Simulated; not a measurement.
Field-gradient calculation of NaTaO$_{3}$ (part 1 of 2)

The run: field-gradient calculation of NaTaO$_{3}$ (Pnma, 20 atoms in the cell). Method and program: DFT, PBE, dispersion d3bjatm, plane waves, PAW, no spin polarisation.

The structure derives from an entry of the Crystallography Open Database. Figures and captions count atoms from 1; the log counts them from 0 in places.

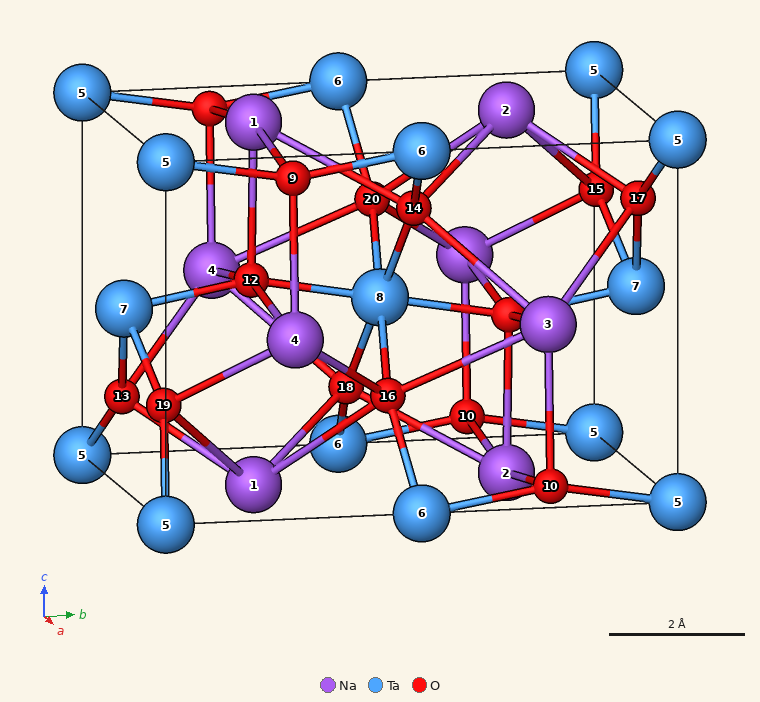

*The structure (ball-and-stick view of the cell of the calculation, seen slightly off an axis; atoms are numbered from 1 in the order of the input).*

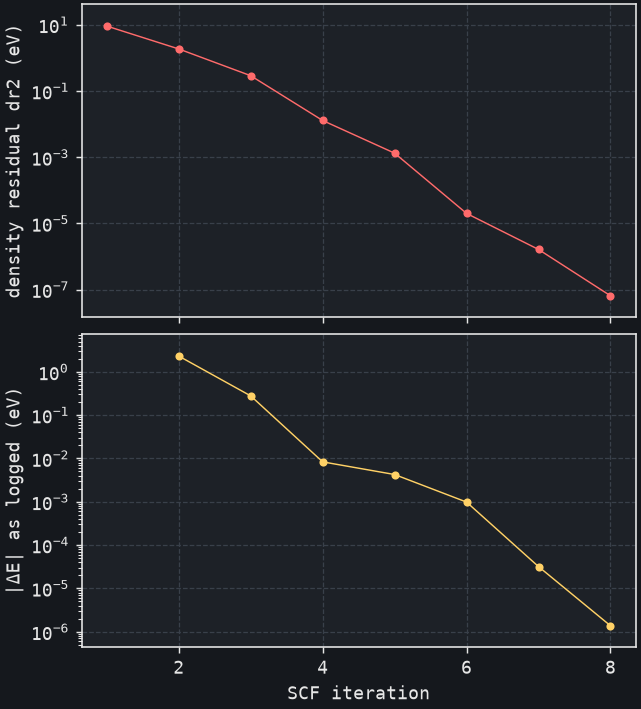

*Convergence of the self-consistent field: density residual dr2 and size of the energy change against the SCF iteration.*

The residual falls at every step.

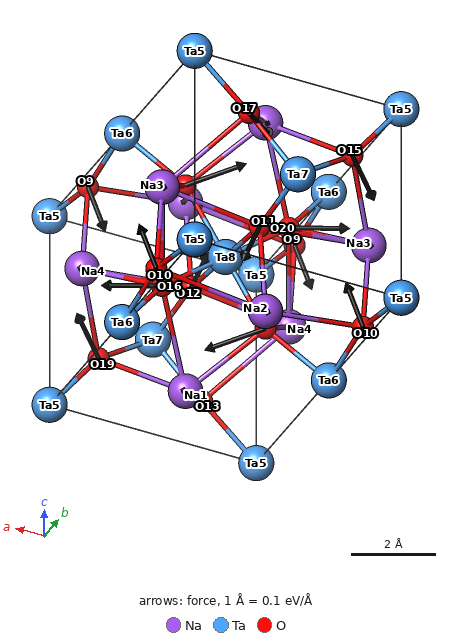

*Forces on the atoms as black arrows (ball-and-stick view of the cell of the calculation, seen at an oblique angle; atoms are numbered from 1 in the order of the input).*

The largest act on O13, O14, O15, O16, O17, O18 and 2 more (0.16 eV/Å); O9, O10, O11, O12 (0.13 eV/Å). The geometry is not a stationary point of this energy.

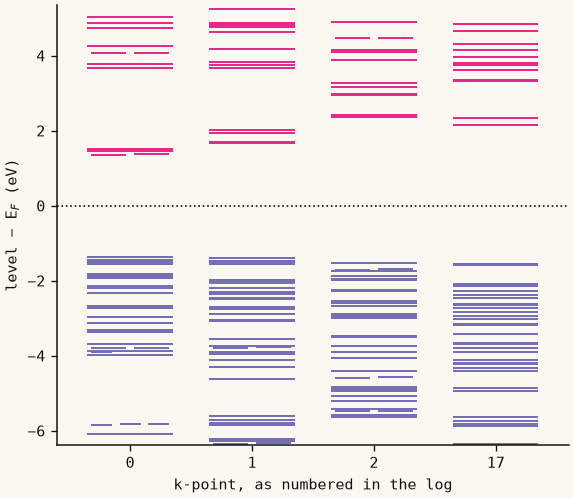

*Kohn–Sham levels near the Fermi level (dotted) at the few k-points that the log prints; levels within 0.02 eV of each other stand side by side.*

Among these points the highest filled and lowest empty levels are 2.73 eV apart, which is the gap on the mesh.

These pictures come from the run below.

### Input
```yaml
crystal:
  lattice:
    - [5.5212, 0.0, 0.0]
    - [0.0, 7.789, 0.0]
    - [0.0, 0.0, 5.4768]
  atoms:
    - { symbol: Na, position: [0.518, 0.25, 0.0023] }
    - { symbol: Na, position: [0.482, 0.75, 0.9977] }
    - { symbol: Na, position: [0.982, 0.75, 0.5023] }
    - { symbol: Na, position: [0.018, 0.25, 0.4977] }
    - { symbol: Ta, position: [0.0, 0.0, 0.0] }
    - { symbol: Ta, position: [0.0, 0.5, 0.0] }
    - { symbol: Ta, position: [0.5, 0.0, 0.5] }
    - { symbol: Ta, position: [0.5, 0.5, 0.5] }
    - { symbol: O, position: [0.9899, 0.25, 0.9384] }
    - { symbol: O, position: [0.0101, 0.75, 0.0616] }
    - { symbol: O, position: [0.5101, 0.75, 0.4384] }
    - { symbol: O, position: [0.4899, 0.25, 0.5616] }
    - { symbol: O, position: [0.2845, 0.031, 0.2143] }
    - { symbol: O, position: [0.7155, 0.531, 0.7857] }
    - { symbol: O, position: [0.2155, 0.969, 0.7143] }
    - { symbol: O, position: [0.7845, 0.469, 0.2857] }
    - { symbol: O, position: [0.7155, 0.969, 0.7857] }
    - { symbol: O, position: [0.2845, 0.469, 0.2143] }
    - { symbol: O, position: [0.7845, 0.031, 0.2857] }
    - { symbol: O, position: [0.2155, 0.531, 0.7143] }
kpoints:
  mp_grid: { grid: [5, 3, 5] }
scf:
  occupations: { method: fermi_dirac, width: 0.02 }
  initial_density: { chi_scale: 0.1 }
hamiltonian:
  xc: pbe
  pseudopotentials: { kind: paw }
  dispersion: d3bjatm
output:
  forces: true
  stress: true
  populations: true
  efg:
    quadrupole_moments_barn: { Na: 0.104, Ta: 3.17, O: -0.02558 }
    contact_densities: true
```

Command:
```bash
dft run input.yaml --threads 1 --pin off --max-ram 3072MiB --backend cpu --events-out ev --progress --plain --runs-dir out
```

### The program's output
```
Ta: output.efg is read without spin–orbit coupling, which moves field gradients at and beside such atoms by some per cent and up to a factor of two; PAW files take it under magnetization.noncollinear and magnetization.spin_orbit
Engine: dft, x86_64-unknown-linux-gnu
Pseudopotentials: kind: paw
Pseudopotential: Na, paw, valence charge 9, recommended cutoff 420 eV (normal), Na.paw
Pseudopotential: Ta, paw, valence charge 13, recommended cutoff 420 eV (normal), Ta.paw
Pseudopotential: O, paw, valence charge 6, recommended cutoff 420 eV (normal), O.paw
Functional definition: PBE
  parameter kappa = 0.804
  parameter beta = 0.06672455060314922
  exchange = pbe_x(kappa = kappa, mu = beta*pi^2/3)
  correlation = pbe_c(beta = beta)
Crystal: 20 atoms, lattice volume = 235.528 Å³
Basis set: ecut = 420 eV, 4555 PW (Γ), exchange–correlation on 80×108×80 points (8 copies of the dense FFT grid, shifted against one another)
Bands: 100, of which v1, the nominal top of the filled ones, is band 80 counted from 1 (79 counted from 0)
Symmetry: 8 space group operations
Space group: Pnma (ITA 62), of the structure as read, at distance tolerance 6.2e-5 Å
k-points: 18 of 75
Non-local potential: Na, projectors of the file, l = 0: 3, l = 1: 2, l = 2: 1
Non-local potential: Ta, projectors of the file, l = 0: 3, l = 1: 2, l = 2: 2, l = 3: 1
Non-local potential: O, projectors of the file, l = 0: 2, l = 1: 2, l = 2: 1
PAW form: soft (Blöchl's): semilocal exchange-correlation on the pseudo side does not see the compensation charge
PAW one-centre angular grid: Na, 110 points (default); XC on 64 Gauss nodes
PAW one-centre angular grid: Ta, 590 points (default); XC on 64 Gauss nodes
PAW one-centre angular grid: O, 110 points (default); XC on 64 Gauss nodes
Initial density: superposition of atomic densities (chi_scale 0.1, normalization cell, long waves kept (reshape's long-wave potential 0.00 eV rms))
Initial wavefunctions: pseudopotential atomic-orbital guess
Functional: x = pbe(κ = 0.804, μ = 0.2195149727645171), c = pbe(β = 0.06672455060314922)
SCF iter   1: F=—  HF=-52513.825305 eV  |F-HF|=—  |Δ(HF+E_count)|=         —  Δρ=7.33e-2  dr2=9.19e0  ethr=3.10e-3  ⟨swp⟩=5.7  Hψ=6629  notcnv=0  defer=119
preconditioner: auto → Resta (q_TF=auto, 2.558 Å⁻¹)  ε∞=3.6  [insulator: Δε(μ)=3.275 eV  Ē_g=16.430 eV  σ=0.020 eV  W_gap=1.00  n_scr=62 (ndim 8)  ℏωp=26.5 eV  f_vac=0.000  D(μ)=0.00/eV (n_scr^D=0)  ε∞_Penn≈3.6]
SCF iter   2: F=—  HF=-52511.514165 eV  |F-HF|=—  |Δ(HF+E_count)|=    2.31e0  Δρ=3.68e-2  dr2=1.87e0  ethr=3.10e-3  ⟨swp⟩=2.0  Hψ=3522  notcnv=0  defer=276
SCF iter   3: F=—  HF=-52511.236073 eV  |F-HF|=—  |Δ(HF+E_count)|=   2.78e-1  Δρ=1.25e-2  dr2=2.91e-1  ethr=1.17e-3  ⟨swp⟩=2.0  Hψ=2666  notcnv=0  defer=276
SCF iter   4: F=—  HF=-52511.227743 eV  |F-HF|=—  |Δ(HF+E_count)|=   8.33e-3  Δρ=2.22e-3  dr2=1.29e-2  ethr=1.82e-4  ⟨swp⟩=2.0  Hψ=2163  notcnv=0  defer=276
SCF iter   5: F=—  HF=-52511.231997 eV  |F-HF|=—  |Δ(HF+E_count)|=   4.25e-3  Δρ=9.77e-4  dr2=1.33e-3  ethr=8.06e-6  ⟨swp⟩=2.1  Hψ=2878  notcnv=0  defer=276
SCF iter   6: F=—  HF=-52511.232979 eV  |F-HF|=—  |Δ(HF+E_count)|=   9.82e-4  Δρ=1.07e-4  dr2=2.01e-5  ethr=8.30e-7  ⟨swp⟩=2.0  Hψ=2872  notcnv=0  defer=276
SCF iter   7: F=—  HF=-52511.233011 eV  |F-HF|=—  |Δ(HF+E_count)|=   3.18e-5  Δρ=2.76e-5  dr2=1.64e-6  ethr=1.26e-8  ⟨swp⟩=2.0  Hψ=3168  notcnv=0  defer=276
SCF iter   8: F=-52511.233012 eV  HF=-52511.233012 eV  |F-HF|=4.78e-8  |Δ(HF+E_count)|=   1.37e-6  Δρ=5.48e-6  dr2=6.54e-8  ethr=6.25e-11  ⟨swp⟩=10.9  Hψ=9329  notcnv=0
SCF 1 converged in 8 iterations: F = -52511.233012 eV  dr2 = 6.54e-8
  greatest PAW one-centre occupation: 0.999 electrons in one spin orbital (limit 2), on the Ta atom at site 7 (counted from 0), in its partial waves of l = 0
SCF converged after 8 iterations
Free energy (F): -52511.233012 eV
Harris-Foulkes:  -52511.233012 eV  (|F-HF|=4.78e-8)
Internal energy: -52511.233012 eV  (E = F + TS)
E sigma→0 (E₀):  -52511.233012 eV
Fermi energy:    9.280670 eV
--- Per-component energies (eV) ---
  E_band       = -1555.295308
  E_kinetic    = 4051.567027
  E_local      = -11540.838072  (includes V_loc(G=0)·N_el)
  E_nonlocal   = 1093.428529
  E_hartree    = 4016.536519
  E_xc         = -1918.493326
  E_vxc        = -2150.334391  (∫ρ·V_xc dr)
  E_paw        = -36538.623608  (= ΣΔE_a)
  E_vpaw       = -1042.216949  (= ΣTr[D̂ρ^β])
  E_aug_tail   = 0.029285  (compensation charges beyond the density's cutoff)
  E_ewald      = -11670.715527
  E_disp       = -4.123839  (pairwise vdW)
  E_smearing   = -0.000000  (= −TS)
  E_closure    = 0.000000  (closes the sum)
  Σ components = -52511.233012   (vs F -52511.233012, Δ=0.00e0)
--- Forces (eV/Å), atoms counted from 1 ---
  atom   1  Na     0.01433899     0.00000000     0.00120721
  atom   2  Na    -0.01433899    -0.00000000    -0.00120721
  atom   3  Na    -0.01433899     0.00000000     0.00120721
  atom   4  Na     0.01433899    -0.00000000    -0.00120721
  atom   5  Ta    -0.00000000     0.00000000    -0.00000000
  atom   6  Ta     0.00000000     0.00000000     0.00000000
  atom   7  Ta    -0.00000000     0.00000000    -0.00000000
  atom   8  Ta     0.00000000     0.00000000     0.00000000
  atom   9  O     -0.04687290     0.00000000    -0.11668663
  atom  10  O      0.04687290    -0.00000000     0.11668663
  atom  11  O      0.04687290    -0.00000000    -0.11668663
  atom  12  O     -0.04687290     0.00000000     0.11668663
  atom  13  O      0.11208986     0.10655250    -0.03257283
  atom  14  O     -0.11208986     0.10655250     0.03257283
  atom  15  O     -0.11208986    -0.10655250    -0.03257283
  atom  16  O      0.11208986    -0.10655250     0.03257283
  atom  17  O     -0.11208986    -0.10655250     0.03257283
  atom  18  O      0.11208986    -0.10655250    -0.03257283
  atom  19  O      0.11208986     0.10655250     0.03257283
  atom  20  O     -0.11208986     0.10655250    -0.03257283
  max |Σ_I F_I| component: 2.78e-17 eV/Å
--- Stress (GPa, compression-positive) ---
        3.255849       0.000000       0.000000
        0.000000       3.249501       0.000000
        0.000000       0.000000       3.059671
  P = ⅓ Tr σ = 3.1883 GPa (31.883 kbar)
```

The run behind this (20 atoms in its input) took 28 s (wall time) on one thread of Intel Xeon Platinum 8488C (Sapphire Rapids), with a peak memory of 0.75 GiB. The host was shared with other jobs. The program was a development build.
